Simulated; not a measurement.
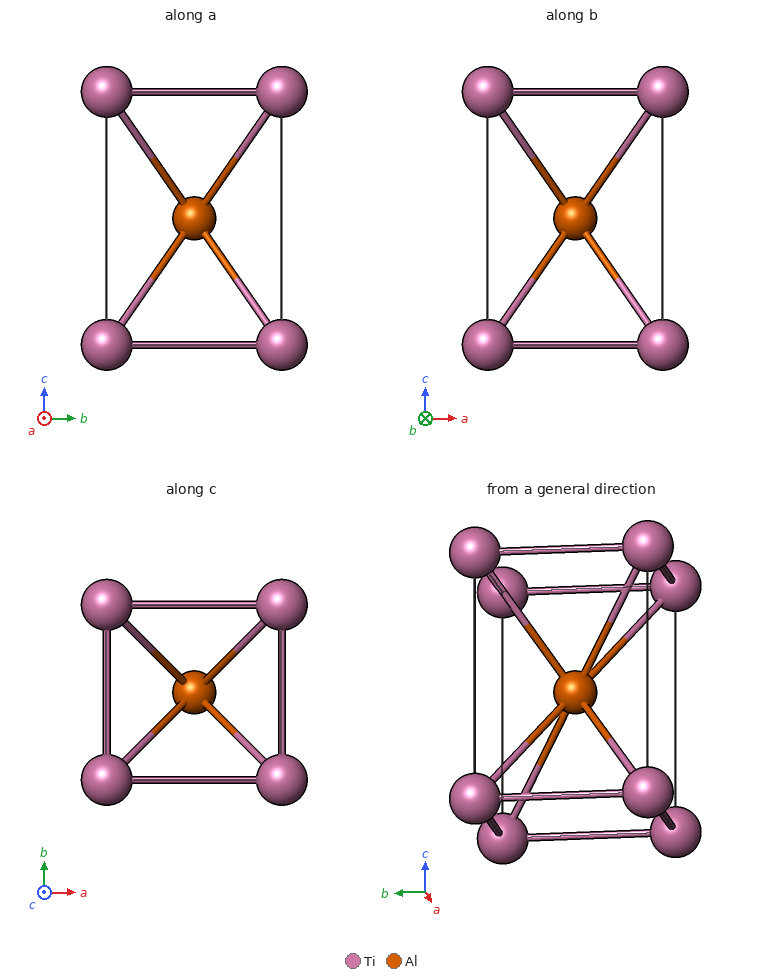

The crystal in a ball-and-stick representation, seen along the a axis, along the b axis, along the c axis and from a general direction. The box is the conventional unit cell; atoms on or close to its faces, edges and corners are drawn wherever they repeat.

The composition is TiAl.

Q: Give the prototype.

A: CuAu (L1₀) type.

Q: How do the bonded atoms link up through the crystal?

A: The bonds build a three-dimensional framework.

It goes back to a structure as deposited in the Crystallography Open Database. The cell was then strained or its atoms displaced on purpose. The atoms were relaxed in a fixed cell with DFT PBEsol, scalar-relativistic, plane waves, PAW.

The PBEsol relaxation behind this (4 atoms in its input) needed 96 s on one thread of Intel Xeon Platinum 8259CL (Skylake/Cascade Lake), with a peak memory of 0.71 GiB. The host was shared, and the program was a development build.
